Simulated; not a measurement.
# Geometry relaxation, with input and output: CoSn15O32 (part 4 of 4)

Continued. System: CoSn15O32 (defect cell, 48 atoms in the cell). Method: DFT PBE, scalar-relativistic, plane waves, PAW, spin-polarised; cutoff 420 eV, 2×2×2 k-mesh, Gaussian smearing of 0.01 eV, collinear spins. The structure derives from a Materials Project entry. It belongs to a series of runs on one base structure; here: Co on a Sn site (a), charge +0, atoms relaxed at the host's cell, started again with a moment of 1 μB.

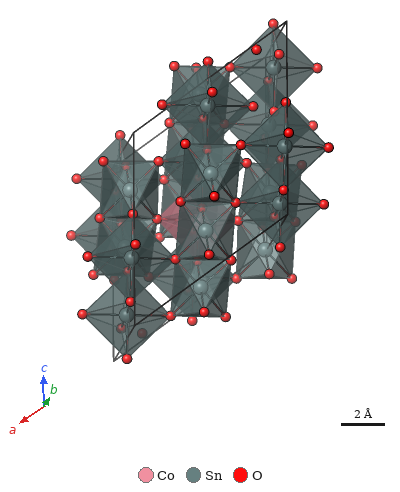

**Figure 1.** The geometry at step 5 of the log (polyhedral view of the cell of the calculation, seen at an oblique angle; polyhedra are completed across the faces of the cell).

**Trajectory as extended XYZ (Å, eV, eV/Å), 2 of the 5 frames kept, from step=1 to step=5**
```
48
Lattice="4.8265 -4.8284 -6.4763 4.8265 4.8284 6.4763 -4.8265 -4.8284 6.4763" Properties=species:S:1:pos:R:3:forces:R:3 step=1 energy=-113642.05189
Co    2.4133   -2.4142    1.6191    0.0000   0.0000   0.0000
Sn    2.4133   -2.4142    4.8134    0.0000   0.0000  -0.3576
Sn   -2.4133   -2.4142    8.0954    0.0000   0.0000   0.0000
Sn    2.4133    2.4142    4.8572    0.0000   0.0000   0.0001
Sn    2.4133    2.4142    8.0954    0.0000   0.0000   0.0000
Sn   -2.4133   -2.4142    4.8573    0.0000   0.0000  -0.0001
Sn    2.4133   -2.4142    8.0954    0.0000   0.0000   0.0000
Sn    2.4133   -2.4142   -1.5752    0.0000   0.0000   0.3576
Sn    0.0057   -4.8226    0.0146    0.1501   0.1501   0.0356
Sn    0.0057   -4.8226    3.2236    0.1501   0.1501  -0.0356
Sn    0.0146   -9.6714    0.0130   -0.0355   0.0354  -0.3995
Sn    4.8412   -4.8430   -3.2512   -0.0355   0.0354   0.3995
Sn    4.8119   -4.8137    0.0130    0.0355  -0.0354  -0.3995
Sn    4.8119   -4.8137    3.2251    0.0355  -0.0354   0.3995
Sn   -0.0057   -4.8341    6.4909   -0.1501  -0.1501   0.0356
Sn    4.8208   -0.0057    3.2236   -0.1501  -0.1501  -0.0356
O     1.5287   -3.2986    0.1453   -0.0210  -0.0210  -0.1156
O     1.5287   -3.2986    3.0928   -0.0210  -0.0210   0.1156
O     1.4904   -8.1808   -0.0035   -0.0408  -0.0326   0.0367
O     6.3169   -3.3525   -3.2346   -0.0408  -0.0326  -0.0367
O     6.3014   -3.3369   -0.0035   -0.0325  -0.0408   0.0367
O     6.3014   -3.3369    3.2417   -0.0325  -0.0408  -0.0367
O     1.4786   -3.3487    6.4520    0.0367   0.0366   0.0864
O     6.3051    1.4796    3.2625    0.0367   0.0366  -0.0864
O     3.8842   -3.8862    1.6191   -0.8362   0.8365   0.0000
O     3.8919   -3.8939    4.8570    0.0608  -0.0609   0.0468
O     3.9129    0.9597    1.6191   -0.0034   0.0641   0.0000
O     3.9013    0.9252    4.8573   -0.0197   0.0197   0.0000
O    -0.9599   -3.9149    1.6191   -0.0641   0.0034   0.0000
O    -0.9252   -3.9032    4.8572   -0.0197   0.0197   0.0000
O     3.8882   -3.8901   -4.8572    0.2298  -0.2299   0.0000
O     3.8919   -3.8939   -1.6189    0.0608  -0.0609  -0.0468
O     0.9423   -0.9422    1.6191    0.8362  -0.8365   0.0000
O     0.9347   -0.9345    4.8570   -0.0608   0.0609   0.0468
O     0.9137   -5.7880    1.6191    0.0034  -0.0641   0.0000
O     0.9252   -5.7536    4.8573    0.0197  -0.0197   0.0000
O     5.7864   -0.9135    1.6191    0.0641  -0.0034   0.0000
O     5.7517   -0.9252    4.8572    0.0197  -0.0197   0.0000
O     0.9384   -0.9383    8.0954   -0.2298   0.2299   0.0000
O     0.9347   -0.9345   11.3338   -0.0608   0.0609  -0.0468
O     3.2978   -1.5298    0.1453    0.0210   0.0210  -0.1156
O     3.2978   -1.5298    3.0928    0.0210   0.0210   0.1156
O    -1.4904   -1.4759    6.4728    0.0408   0.0326   0.0367
O    -1.4904   -1.4759    9.7180    0.0408   0.0326  -0.0367
O     3.3517    3.3369    6.4728    0.0325   0.0408   0.0367
O    -1.4749   -1.4915    3.2417    0.0325   0.0408  -0.0367
O     3.3480   -1.4796    6.4520   -0.0367  -0.0366   0.0864
O    -1.4786   -6.3080    3.2625   -0.0367  -0.0366  -0.0864
48
Lattice="4.8265 -4.8284 -6.4763 4.8265 4.8284 6.4763 -4.8265 -4.8284 6.4763" Properties=species:S:1:pos:R:3:forces:R:3 step=5 energy=-113642.28338
Co    2.4133   -2.4142    1.6191    0.0000   0.0000   0.0000
Sn    2.4133   -2.4142    4.8170    0.0000   0.0000  -0.0177
Sn   -2.4133   -2.4142    8.0954    0.0000   0.0000   0.0000
Sn    2.4133    2.4142    4.8572    0.0000   0.0000   0.0000
Sn    2.4133    2.4142    8.0954    0.0000   0.0000   0.0000
Sn   -2.4133   -2.4142    4.8573    0.0000   0.0000   0.0000
Sn    2.4133   -2.4142    8.0954    0.0000   0.0000   0.0000
Sn    2.4133   -2.4142   -1.5788    0.0000   0.0000   0.0177
Sn    0.0188   -4.8095    0.0159    0.0167   0.0167   0.0029
Sn    0.0188   -4.8095    3.2222    0.0167   0.0167  -0.0029
Sn    0.0533   -9.7101    0.0049   -0.0162   0.0163   0.0061
Sn    4.8798   -4.8817   -3.2431   -0.0162   0.0163  -0.0061
Sn    4.7732   -4.7750    0.0049    0.0162  -0.0163   0.0061
Sn    4.7732   -4.7750    3.2333    0.0162  -0.0163  -0.0061
Sn   -0.0188   -4.8472    6.4923   -0.0167  -0.0167   0.0029
Sn    4.8077   -0.0188    3.2222   -0.0167  -0.0167  -0.0029
O     1.5240   -3.3033    0.1140    0.0047   0.0047  -0.0185
O     1.5240   -3.3033    3.1242    0.0047   0.0047   0.0185
O     1.5062   -8.2013    0.0001   -0.0030  -0.0023   0.0030
O     6.3328   -3.3730   -3.2383   -0.0030  -0.0023  -0.0030
O     6.2809   -3.3211    0.0001   -0.0023  -0.0030   0.0030
O     6.2809   -3.3211    3.2380   -0.0023  -0.0030  -0.0030
O     1.4789   -3.3485    6.4696   -0.0024  -0.0024   0.0007
O     6.3054    1.4799    3.2449   -0.0024  -0.0024  -0.0007
O     3.7789   -3.7807    1.6191   -0.0052   0.0053   0.0000
O     3.8940   -3.8960    4.8854    0.0080  -0.0080  -0.0013
O     3.9140    0.9649    1.6191    0.0042   0.0035   0.0000
O     3.8995    0.9271    4.8573   -0.0018   0.0018   0.0000
O    -0.9651   -3.9161    1.6191   -0.0034  -0.0042   0.0000
O    -0.9270   -3.9013    4.8572   -0.0018   0.0018   0.0000
O     3.9447   -3.9466   -4.8572    0.0086  -0.0086   0.0000
O     3.8940   -3.8960   -1.6472    0.0080  -0.0080   0.0013
O     1.0476   -1.0477    1.6191    0.0052  -0.0053   0.0000
O     0.9325   -0.9324    4.8854   -0.0080   0.0080  -0.0013
O     0.9125   -5.7933    1.6191   -0.0042  -0.0035   0.0000
O     0.9270   -5.7554    4.8573    0.0018  -0.0018   0.0000
O     5.7916   -0.9123    1.6191    0.0034   0.0042   0.0000
O     5.7535   -0.9271    4.8572    0.0018  -0.0018   0.0000
O     0.8818   -0.8817    8.0954   -0.0086   0.0086   0.0000
O     0.9325   -0.9324   11.3054   -0.0080   0.0080   0.0013
O     3.3025   -1.5251    0.1140   -0.0047  -0.0047  -0.0185
O     3.3025   -1.5251    3.1242   -0.0047  -0.0047   0.0185
O    -1.5062   -1.4554    6.4765    0.0030   0.0023   0.0030
O    -1.5062   -1.4554    9.7144    0.0030   0.0023  -0.0030
O     3.3721    3.3211    6.4765    0.0023   0.0030   0.0030
O    -1.4544   -1.5073    3.2380    0.0023   0.0030  -0.0030
O     3.3476   -1.4799    6.4696    0.0024   0.0024   0.0007
O    -1.4789   -6.3083    3.2449    0.0024   0.0024  -0.0007
```

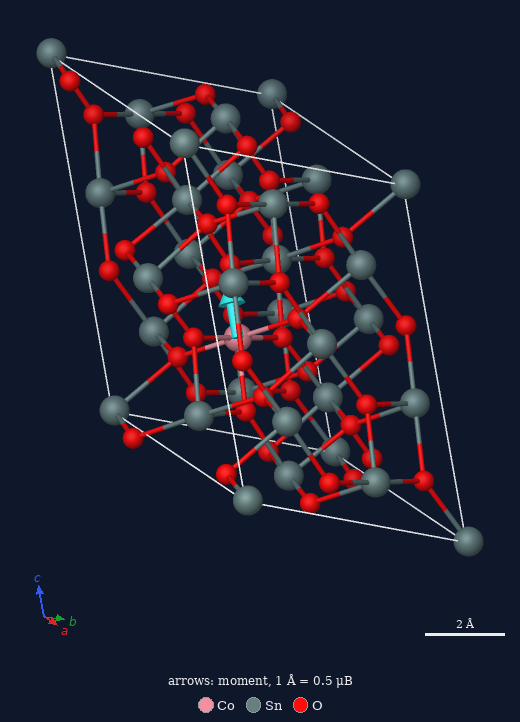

**Figure 2.** Magnetic moments of the sites as teal arrows (ball-and-stick view of the cell of the calculation, seen slightly off an axis); small moments hardly show. The run is collinear, so the axis drawn is arbitrary. Site moments: Co1 (0.74 μB); O25, O33 (0.06 μB). They are counted near the atoms and needn't add up to the moment of the cell. Atoms are counted from 1 in the order of the input.

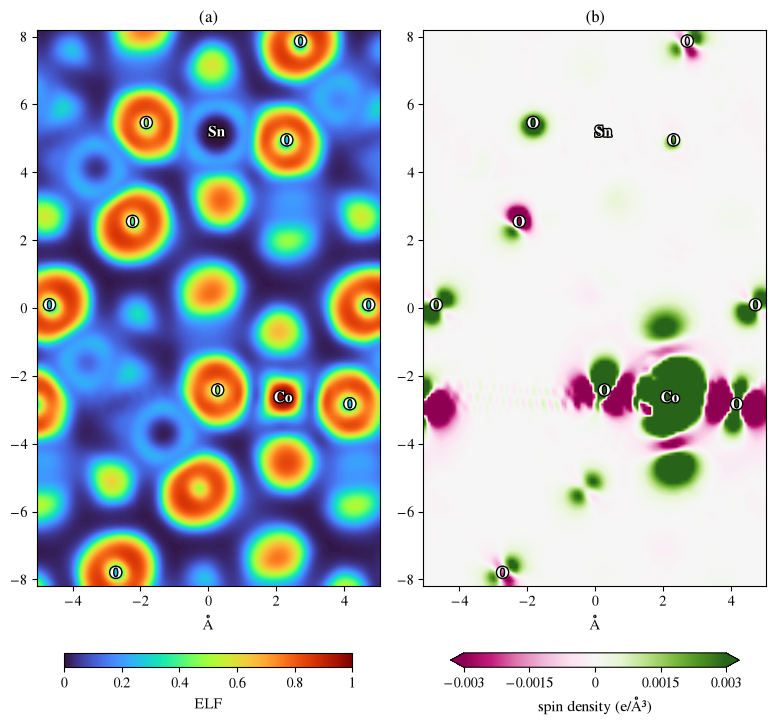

**Figure 3.** (a) electron localisation function; (b) spin density (up minus down) on the (101) plane of the calculation cell. The section cuts through Co, Sn and O sites. Co–O (1.96 Å): the ELF is about 0.25 at the midpoint. Sn–O (2.09 Å): the ELF is about 0.25 at the midpoint. The strong features right at Co lie inside the PAW spheres (semicore, d or f shells) and say nothing about bonding. The largest spin moments sit on Co: +0.7 μB in one cell of 48 atoms: a single local moment. The cell of the calculation (48 atoms) carries 1.0 μB net. The plotted fields are those of the smooth pseudo-waves, so they aren't physical inside the PAW spheres.

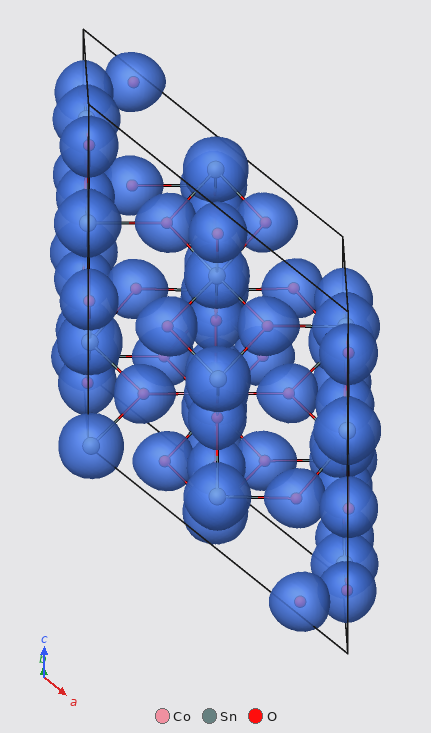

**Figure 4.** Isosurface of the valence charge density (pseudo) at 0.8 e/Å³ (blue), seen at an oblique angle. Sticks mark near contacts. The outline is the calculation cell. At this value the density breaks into separate islands; it holds about 75 % of the electrons treated as valence (semicore included). It is pinched off along the Co–O (1.93 Å), Sn–O (2.07 Å), Sn–O (2.11 Å) and Sn–O (2.17 Å) contacts. On the grid the lowest density along these lines, outside the cores, is 0.69 e/Å³ (Co–O, 1.93 Å), 0.67 e/Å³ (Sn–O, 2.07 Å), 0.61 e/Å³ (Sn–O, 2.11 Å) and 0.52 e/Å³ (Sn–O, 2.17 Å).

This output came from the following input.

**Input file**
```yaml
crystal:
  lattice:
    - [4.8265176449, -4.828367602, -6.4763333165]
    - [4.8265176449, 4.828367602, 6.4763333165]
    - [-4.8265176449, -4.828367602, 6.4763333165]
  atoms:
    - { symbol: Co, position: [0.5, 0.375, 0.375], spin: 1.0 }
    - { symbol: Sn, position: [0.5, 0.6216123364, 0.6216123364] }
    - { symbol: Sn, position: [0.0, 0.375, 0.875] }
    - { symbol: Sn, position: [0.0, 0.6249998816, 0.1249998816] }
    - { symbol: Sn, position: [0.0, 0.875, 0.375] }
    - { symbol: Sn, position: [0.0, 0.1250001184, 0.6250001184] }
    - { symbol: Sn, position: [0.5, 0.875, 0.875] }
    - { symbol: Sn, position: [0.5, 0.1283876636, 0.1283876636] }
    - { symbol: Sn, position: [0.4999994971, 0.0017183993, 0.5005280305] }
    - { symbol: Sn, position: [0.4999994971, 0.2494714665, 0.7482810978] }
    - { symbol: Sn, position: [1.0030322797, 0.0025220121, 1.0025214622] }
    - { symbol: Sn, position: [1.0030322797, 0.2505108174, 0.2505102676] }
    - { symbol: Sn, position: [0.9969677203, 0.4994891826, 0.4994897324] }
    - { symbol: Sn, position: [0.9969677203, 0.7474779879, 0.7474785378] }
    - { symbol: Sn, position: [0.5000005029, 0.5005285335, 1.0017189022] }
    - { symbol: Sn, position: [0.5000005029, 0.7482816007, 0.2494719695] }
    - { symbol: O, position: [0.4999537166, 0.1695891943, 0.3528038666] }
    - { symbol: O, position: [0.4999537166, 0.39714985, 0.5803645223] }
    - { symbol: O, position: [1.0015602954, 0.1541253818, 0.8468899162] }
    - { symbol: O, position: [1.0015602954, 0.4046703792, 0.0974349136] }
    - { symbol: O, position: [0.9983395635, 0.6525149079, 0.3452795747] }
    - { symbol: O, position: [0.9983395635, 0.9030599888, 0.5958246555] }
    - { symbol: O, position: [0.4999493193, 0.6512890077, 0.8448959257] }
    - { symbol: O, position: [0.4999493193, 0.9050533936, 0.0986603115] }
    - { symbol: O, position: [0.8048165597, 0.5273834413, 0.5274331184] }
    - { symbol: O, position: [0.8064034673, 0.7781582999, 0.7782115555] }
    - { symbol: O, position: [0.3059709001, 0.5303501773, 0.0256207228] }
    - { symbol: O, position: [0.3083429779, 0.7791545892, 0.279191763] }
    - { symbol: O, position: [0.3059682391, 0.0255618676, 0.5304063715] }
    - { symbol: O, position: [0.3083429779, 0.2791512149, 0.7791883886] }
    - { symbol: O, position: [0.8056295154, 0.027790696, 0.0278388194] }
    - { symbol: O, position: [0.8064034673, 0.2781919118, 0.2782451674] }
    - { symbol: O, position: [0.1951834403, 0.2226165587, 0.2225668816] }
    - { symbol: O, position: [0.1935965327, 0.4718080882, 0.4717548326] }
    - { symbol: O, position: [0.6940290999, 0.2196498227, 0.7243792772] }
    - { symbol: O, position: [0.6916570221, 0.4708487851, 0.9708116114] }
    - { symbol: O, position: [0.6940317609, 0.7244381324, 0.2195936285] }
    - { symbol: O, position: [0.6916570221, 0.9708454108, 0.470808237] }
    - { symbol: O, position: [0.1943704846, 0.722209304, 0.7221611806] }
    - { symbol: O, position: [0.1935965327, 0.9718417001, 0.9717884445] }
    - { symbol: O, position: [0.5000462834, 0.35285015, 0.1696354777] }
    - { symbol: O, position: [0.5000462834, 0.5804108057, 0.3971961334] }
    - { symbol: O, position: [-0.0015602954, 0.3453296208, 0.6525650864] }
    - { symbol: O, position: [-0.0015602954, 0.5958746182, 0.9031100838] }
    - { symbol: O, position: [0.0016604365, 0.8469400112, 0.1541753445] }
    - { symbol: O, position: [0.0016604365, 0.0974850921, 0.4047204253] }
    - { symbol: O, position: [0.5000506807, 0.8449466064, 0.6513396885] }
    - { symbol: O, position: [0.5000506807, 0.0987109923, 0.9051040743] }
  host:
    lattice:
      - [4.8265176449, 0.0, 0.0]
      - [0.0, 4.828367602, 0.0]
      - [0.0, 0.0, 3.2381666583]
    atoms:
      - { symbol: Sn, position: [0.5, 0.5, 0.5] }
      - { symbol: Sn, position: [0.0, 0.0, 0.0] }
      - { symbol: O, position: [0.3064962478, 0.3066616295, 0.0] }
      - { symbol: O, position: [0.8064962478, 0.1933383705, 0.5] }
      - { symbol: O, position: [0.1935037522, 0.8066616295, 0.5] }
      - { symbol: O, position: [0.6935037522, 0.6933383705, 0.0] }
basis:
  ecutwfc: 420
  xc_grid: 2
kpoints:
  mp_grid: { grid: [2, 2, 2], shift: [0.5, 0.5, 0.5] }
hamiltonian:
  xc: pbe
scf:
  occupations: { method: gaussian, width: 0.01 }
output:
  forces: true
  stress: false
  eigenvalues: true
  populations: true
  charged_corrections:
    defect_position: [0.5, 0.375, 0.375]
    epsilon: [[14.0283, 0.0, 0.0], [0.0, 14.0284, 0.0], [0.0, 0.0, 10.8953]]
  write_density: true
  write_potential: true
  elf: true
  volumetric_format: npy
magnetization:
  spin_polarized: true
relax:
  adjacent_minimum: "off"
  f_tol: 0.025
  max_steps: 45
```

Run as:
```bash
dft run input.yaml --threads 4 --pin off --max-ram 6144MiB --backend cpu --events-out ev --progress --plain --runs-dir out
```

**Key numbers**

```tsv
quantity	value
outcome	converged
electrons treated	419
free energy	−113642.2834 eV
Fermi energy	8.968 eV
gap on the k-point mesh	0.40 eV
net moment of the cell	1.00 μB
integrated absolute moment	1.21 μB
final volume	603.70 Å³
largest force (length of the vector) at the end	0.024 eV/Å
hardware	4 threads of Arm Neoverse V1, 24 GiB of memory available, shared host
wall time	6.5 min (CPU time 26 min)
peak memory	3.6 GiB
```

**Remarks**

Semilocal DFT without U tends to delocalise the d electrons of such compounds and to underestimate the gap.
